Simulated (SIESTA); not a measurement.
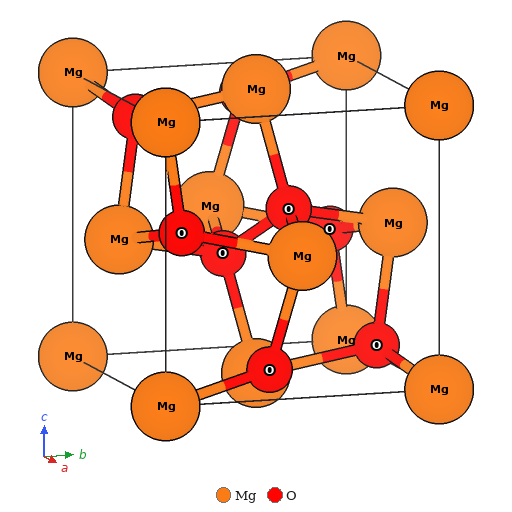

System: MgO₂, space group Pa-3 (No. 205). The picture shows the conventional cell.

Input file:
```
from ase import Atoms
from ase.calculators.siesta import Siesta
from ase.units import Ry, GPa
from ase.calculators.mixing import SumCalculator
from dftd3.ase import DFTD3
from ase.eos import EquationOfState

atoms = Atoms(
    ['Mg', 'Mg', 'Mg', 'Mg', 'O', 'O', 'O', 'O', 'O', 'O', 'O', 'O'],
    cell=[
        [4.82861247, 0.0, 0.0],
        [0.0, 4.82861247, 0.0],
        [0.0, 0.0, 4.82861247],
    ],
    scaled_positions=[
        [0.0, 0.0, 0.0],
        [0.5, 0.0, 0.5],
        [0.5, 0.5, 0.0],
        [0.0, 0.5, 0.5],
        [0.58942444, 0.91057556, 0.08942444],
        [0.91057556, 0.08942444, 0.58942444],
        [0.08942444, 0.58942444, 0.91057556],
        [0.41057556, 0.41057556, 0.41057556],
        [0.58942444, 0.58942444, 0.58942444],
        [0.91057556, 0.41057556, 0.08942444],
        [0.08942444, 0.91057556, 0.41057556],
        [0.41057556, 0.08942444, 0.91057556],
    ],
    pbc=True,
)

fdf = {
    'SCFMustConverge': False,
    'OccupationFunction': 'FD',
    'ElectronicTemperature': '0.05 eV',
    'MaxSCFIterations': '120',
    'SCF.Mixer.Method': 'Pulay',
    'SCF.Mixer.Weight': '0.25',
    'SCF.Mixer.History': '8',
    'SCF.DM.Tolerance': '5.0e-05',
    'SCF.H.Tolerance': '1.0e-03 eV',
    'WriteForces': 'true',
    'Charge.Mulliken': 'end',
}
calc = Siesta(
    label="MgO2",
    command="siesta < PREFIX.fdf > PREFIX.out",
    pseudo_path="pseudos",
    pseudo_qualifier="",
    xc=('GGA', 'BLYP'),
    basis_set="DZP",
    mesh_cutoff=800 * Ry,
    energy_shift=0.002 * Ry,
    kpts=[6, 6, 6],
    spin="non-polarized",
    fdf_arguments=fdf,
)
disp = DFTD3(method="BLYP", damping="d3bj")
atoms.calc = SumCalculator([calc, disp])

cell0 = atoms.cell.copy()
volumes, energies = [], []
for x in [0.94, 0.96, 0.98, 1.0, 1.02, 1.04, 1.06]:
    atoms.set_cell(cell0 * x ** (1 / 3), scale_atoms=True)
    volumes.append(atoms.get_volume() / len(atoms))
    energies.append((calc.get_potential_energy(atoms, force_consistent=True) + disp.get_potential_energy(atoms)) / len(atoms))
    print(f"V = {volumes[-1]:.5f} A^3/atom   F = {energies[-1]:.6f} eV/atom", flush=True)
v0, e0, b0 = EquationOfState(volumes, energies, eos="birchmurnaghan").fit()
print(f"v0 = {v0:.4f} A^3/atom, e0 = {e0:.5f} eV/atom, B0 = {b0 / GPa:.1f} GPa")
```

Run as:
```bash
python run.py
```

Computed with SIESTA 5.4.2: DFT in numerical atomic orbitals with pseudopotentials, no spin polarisation; energies at scaled volumes of the given cell, shape and fractions fixed, counted from the fit's minimum, third-order Birch-Murnaghan fit. Level: BLYP with D3(BJ).

- k mesh: 6×6×6
- occupations: Fermi–Dirac
- smearing width: 0.05 eV
- potentials: PseudoDojo 0.4 standard, converted to PSML
- program settings: basis DZP, mesh cutoff 800 Ry

Describe the result: the energy against volume. The volume takes the values 8.8189, 9.0065, 9.1942, 9.3818, 9.5694, 9.7571, 9.9447 Å³/atom.

A third-order Birch–Murnaghan fit gives V0 = 9.81 Å³/atom, B0 = 137 GPa and B′ = 4.3. The energy is 51.46 meV/atom at volume 8.8189 Å³/atom and 0.80 meV/atom at 9.9447 Å³/atom; the lowest computed point is at volume 9.7571 Å³/atom (0.09 meV/atom).

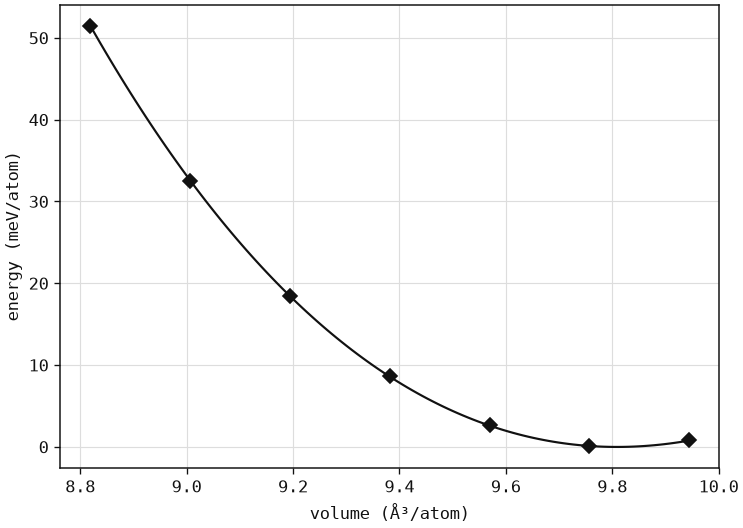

Caveats: the atomic fractions, and in a volume scan the shape, are frozen while scaling, which makes layered, chain and framework solids too stiff.

The BLYP+D3(BJ) equation of state behind this (12 atoms in its input) took 16 min of wall time on one thread of Intel Xeon Platinum 8488C (Sapphire Rapids). The host was shared with other jobs, which can slow a run.
